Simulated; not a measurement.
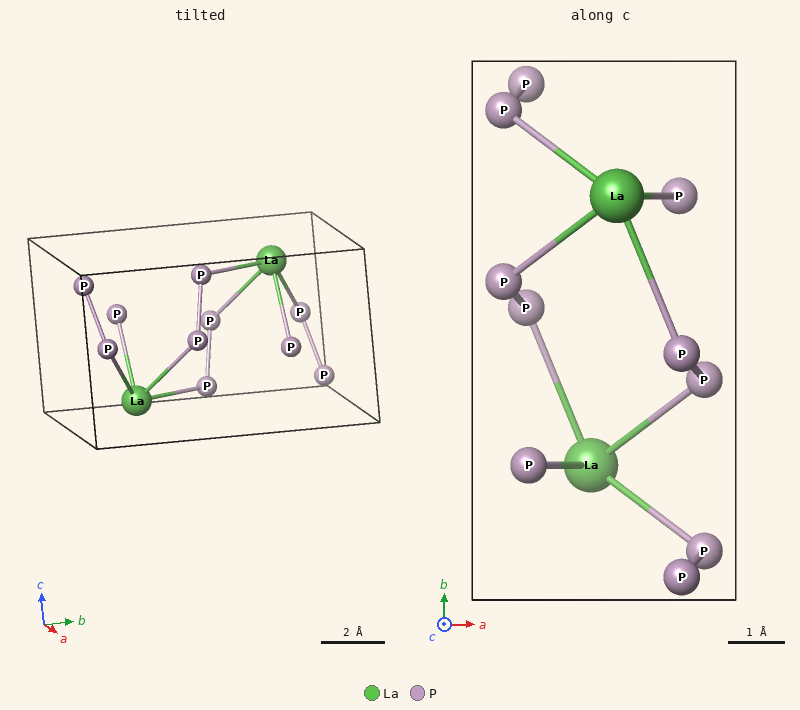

Ball-and-stick drawing of the structure, looking slightly off an axis and along the c axis. Atoms at the boundary of the conventional unit cell (the box) are drawn once for each face, edge or corner they touch.

LaP5, space group P2_1/m (No. 11), a = 4.933 Å, b = 9.719 Å, c = 5.616 Å, α = 90.00°, β = 105.47°, γ = 90.00°. It goes back to a structure as deposited in the Crystallography Open Database. Earlier steps of the study may have refined or changed the cell and positions. A calculation with the program used it as input.

This one geometry was computed with an electronic-structure code (DFT, plane waves, PAW) at four levels of theory: LDA, PBEsol, PBE and PBE with spin-orbit coupling.

Question: Which level gives the highest pressure at this volume, and what does that say about its equilibrium volume?

Answer: Highest: PBE (0.0 GPa) and PBE with spin-orbit coupling (0.0 GPa), which points to the largest equilibrium volume. Lowest, with the smallest volume: LDA (-4.4 GPa). Levels within 0.5 GPa of each other can't be told apart.

Question: How does the band gap change with the level of theory?

Answer: All levels give a metal.

Question: Collect the results in a table.

Answer:
| level | cutoff (eV) | k-mesh of the run's cell | gap (eV) | pressure (GPa) |
| --- | --- | --- | --- | --- |
| LDA | 420 | 6×4×6 | metal | -4.4 |
| PBEsol | 420 | 6×4×6 | metal | -2.9 |
| PBE | 420 | 6×4×6 | metal | 0.0 |
| PBE with spin-orbit coupling | 420 | 6×4×6 | metal | 0.0 |

Gaps are taken on the k-mesh or band path of each run.

Wall time of the runs with 12 atoms in the input: PBEsol single point, 18 s; LDA single point, 18 s; PBE single point, 68 s; PBE single point with spin-orbit coupling, 3.2 min. They ran on 4 threads of Intel Xeon Platinum 8259CL (Skylake/Cascade Lake). Launch command: `dft run input.yaml --threads 4 --pin off --max-ram 8192MiB --backend cpu --events-out ev --progress --plain --runs-dir out`. Each time covers all that its run computed. The hosts were shared, so the times are rough. The program was a development build.
